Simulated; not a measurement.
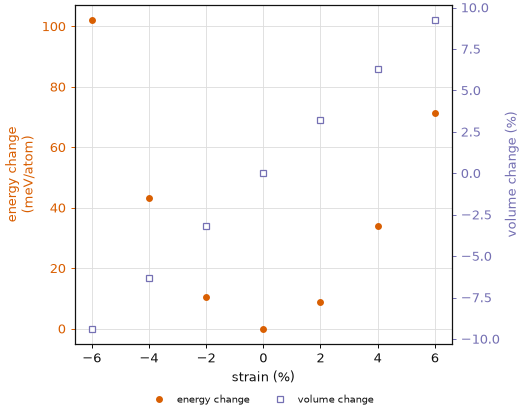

The figure shows the energy change and volume change against strain for ScAl₃, space group Pm-3m (No. 221).

Cell as given: a = 4.086 Å, b = 4.086 Å, c = 4.086 Å, α = 90.00°, β = 90.00°, γ = 90.00°; 4 atoms.

Computed with an electronic-structure code: energy, stress and cell of a relaxed crystal along a series of strains, atoms and what the cell freedom names relaxed within the symmetry; plane waves with PAW datasets, Γ-centred k mesh; energies extrapolated to zero smearing. Level: r2SCAN, no spin polarisation.

wave cutoff 500 eV; k mesh 14×14×14; occupations Gaussian; smearing width 0.1 eV; strain kind biaxial in the ab plane; cell freedom length and tilt of c free.

Is the given structure stable along this path?

Yes: the energy rises on both sides of the starting structure, which is therefore a minimum along this path.

Read off the course of the volume change.

It rises from −9.38 % at strain −6 % to 9.24 % at 6 %.

Is there a gap?

No, the levels on the k mesh show a metal at every point.

Wall times with 4 atoms in the input: r2SCAN single point, 24 s on one thread of AMD EPYC 7R43 (Zen 3); r2SCAN cell relaxation (6 runs), 4.2 to 5.1 min each on one thread of Intel Xeon at 2.5 GHz (Skylake/Cascade Lake). The times give a sense of scale, and aren't a controlled comparison. The hosts were shared, and the program was a development build.
